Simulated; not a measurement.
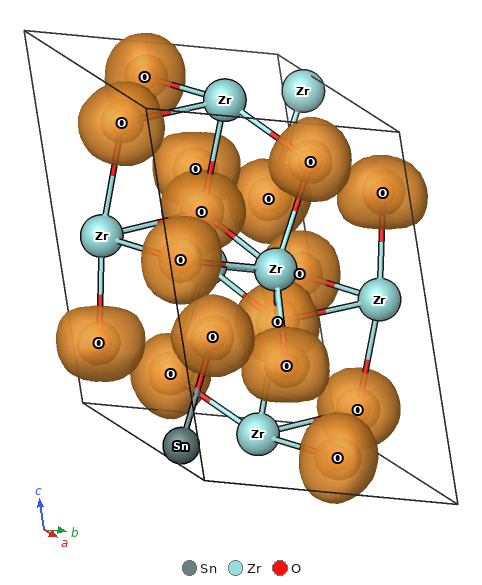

The picture shows: Zr7SnO16 (cell with a defect). Isosurface of the ELF at 0.75 (orange), seen slightly off an axis. Core shells and regions of very low density are left out. Sticks mark near contacts.

Theory: DFT PBEsol, scalar-relativistic, plane waves, PAW.

In a PAW calculation such maps are meaningful between the atoms, not at the nuclei.

```
Sn Zr O
1.0
     4.25119    0.00000    5.21496
    -5.12821    5.21126    0.00738
    -5.12821   -5.21126    0.00738
Sn Zr O
1 7 16
Direct
  0.79815 0.01760 0.05291
  0.78902 0.51084 0.55577
  0.28987 0.55592 0.01173
  0.29063 0.05418 0.51217
  0.70800 0.94341 0.48592
  0.71028 0.44837 0.99003
  0.20962 0.48759 0.44596
  0.21281 0.98714 0.94538
  0.84231 0.96612 0.80169
  0.84316 0.47017 0.30546
  0.34111 0.80344 0.46744
  0.34390 0.30501 0.96631
  0.01903 0.36271 0.10462
  0.02210 0.86639 0.60690
  0.47341 0.89113 0.13797
  0.47642 0.39097 0.63757
  0.51982 0.60412 0.36482
  0.52509 0.10419 0.86879
  0.97442 0.13495 0.38779
  0.97815 0.63599 0.89331
  0.65769 0.69940 0.03333
  0.65777 0.19566 0.53237
  0.15647 0.53076 0.69543
  0.16076 0.03393 0.19630
```

Question: Identify the bonds, lone pairs and shells in this picture.

Answer: At this value the surface marks out 16 regions wrapped around O (the valence shell of each), counted in one cell of 24 atoms. Any copies at cell faces, edges or corners count once.

Values along some short contacts:
Sn–O (2.04 Å): the ELF peaks at about 0.80 in the valence shell of O, 0.6 Å from its nucleus, and is about 0.25 at the midpoint: no shared electron pair shows on this line. Zr–O (2.04 Å): the ELF peaks at about 0.85 in the valence shell of O, 0.6 Å from its nucleus, and drops to about 0.25 between the two atoms (no shared electron pair shows on this line).

Question: Does the calculation make it a metal, or give it a gap?

Answer: It is gapped, with a Kohn–Sham gap of 3.5 eV at the computed k-points (the band edges may lie off the mesh, which would make the gap smaller).

Run time: the PBEsol relaxation behind this (24 atoms in its input) took 19 s of wall time on 8 threads of Arm Neoverse V1, with a peak memory of 0.95 GiB. The command was `dft run input.yaml --threads 8 --pin off --max-ram 16384MiB --backend cpu --events-out ev --progress --plain --runs-dir out`. The host was shared with other jobs. The program was a development build.
